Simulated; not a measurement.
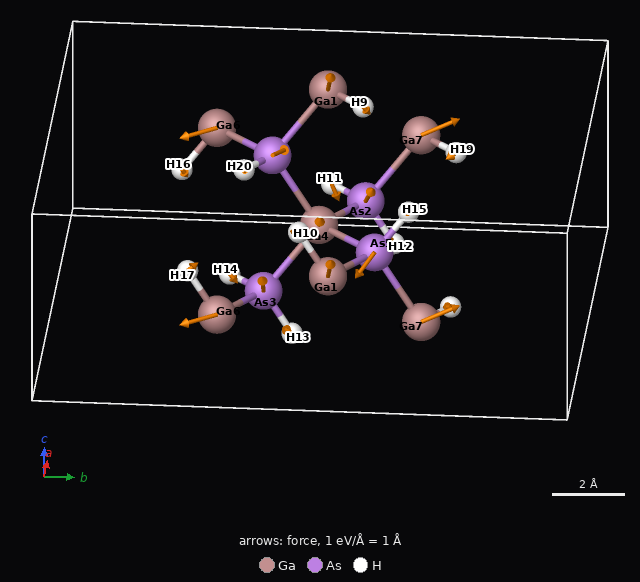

Starting geometry of a wire of composition GaAsH₃ with the computed forces as orange arrows. The picture is a ball-and-stick view of the cell of the calculation, with the vacuum cut short, seen from a free direction.

Case: wire along [0 0 1], 8 atoms a period, capped with H.

All numbers below come from DFT PBE, scalar-relativistic, plane waves, PAW.

Input
```yaml
crystal:
  lattice:
    - [15.1, 0.0, 0.0]
    - [0.0, 16.9, 0.0]
    - [0.0, 0.0, 5.7453845737]
  atoms:
    - { symbol: Ga, position: [0.6417275138, 0.5, 0.0] }
    - { symbol: As, position: [0.3563607303, 0.5849908961, 0.75] }
    - { symbol: As, position: [0.3563607303, 0.4150091039, 0.25] }
    - { symbol: Ga, position: [0.4514829915, 0.5, 0.5] }
    - { symbol: As, position: [0.5466052526, 0.5849908961, 0.25] }
    - { symbol: Ga, position: [0.4514829915, 0.3300182079, 0.0] }
    - { symbol: Ga, position: [0.4514829915, 0.6699817921, 0.0] }
    - { symbol: As, position: [0.5466052526, 0.4150091039, 0.75] }
    - { symbol: H, position: [0.7017566477, 0.5536354984, 0.8422316364] }
    - { symbol: H, position: [0.7017566477, 0.4463645016, 0.1577683636] }
    - { symbol: H, position: [0.2982433523, 0.5330635346, 0.9027438935] }
    - { symbol: H, position: [0.2982433523, 0.6369182575, 0.5972561065] }
    - { symbol: H, position: [0.2982433523, 0.4669364654, 0.0972561065] }
    - { symbol: H, position: [0.2982433523, 0.3630817425, 0.4027438935] }
    - { symbol: H, position: [0.6047226307, 0.6369182575, 0.4027438935] }
    - { symbol: H, position: [0.3914538575, 0.2763827095, 0.8422316364] }
    - { symbol: H, position: [0.5115121254, 0.2763827095, 0.1577683636] }
    - { symbol: H, position: [0.3914538575, 0.7236172905, 0.1577683636] }
    - { symbol: H, position: [0.5115121254, 0.7236172905, 0.8422316364] }
    - { symbol: H, position: [0.6047226307, 0.3630817425, 0.5972561065] }
basis:
  ecutwfc: 420
kpoints:
  mp_grid: { grid: [1, 1, 10] }
hamiltonian:
  xc: pbe
scf:
  occupations: { method: gaussian, width: 0.05 }
output:
  forces: true
  stress: true
  eigenvalues: true
  populations: true
  write_density: true
  write_potential: true
  elf: true
  volumetric_format: npy
relax:
  adjacent_minimum: "off"
  f_tol: 0.02
  max_steps: 45
  cell: { fix: [a, b, alpha, beta, gamma], stress_tol: 0.03 }
```

Command:
```bash
dft run input.yaml --threads 4 --pin off --max-ram 9216MiB --backend cpu --events-out ev --progress --plain --runs-dir out
```

Is this structure relaxed? If not, where do the atoms go?

Answer. It isn't relaxed: the largest force vector, on Ga atoms, is 1.19 eV/Å. The final displacements follow the starting forces only in part (cosine between the two patterns 0.44). The largest moves relative to the structure's centre, 0.54 Å, are those of H16 and H18. Largest moves by element: H 0.54 Å, Ga 0.31 Å, As 0.30 Å. Along the periodic axis the drawn cell goes c 5.745 → 5.897 Å (+2.6 %). Some distances before and after: As2–Ga7 2.488 → 2.559 Å, Ga1–As5 2.488 → 2.528 Å, Ga4–As5 2.488 → 2.452 Å, As5–Ga7 2.488 → 2.506 Å. Among the angles between lasting bonds that change: H18–Ga7–H19 109.5° → 125.7°, As5–Ga1–As8 109.5° → 96.5°, H11–As2–H12 109.5° → 96.8°. The energy falls by 0.995 eV per cell of the calculation in 12 accepted moves (14 points after the start). The largest force component goes from 1.1 to 0.013 eV/Å. The line search rejected the trial step at point 5 of the run, counted from 0. The SCF was repeated once at an unchanged geometry on a basis and grid sized afresh for the cell, which shifted the energy by 5.4 meV per cell of the calculation at most. The run took 6.2 min on 4 threads of Intel(R) Xeon(R) Platinum 8259CL CPU @ 2.50GHz (Skylake/Cascade Lake), with other jobs on the host, peak memory 2.9 GiB.
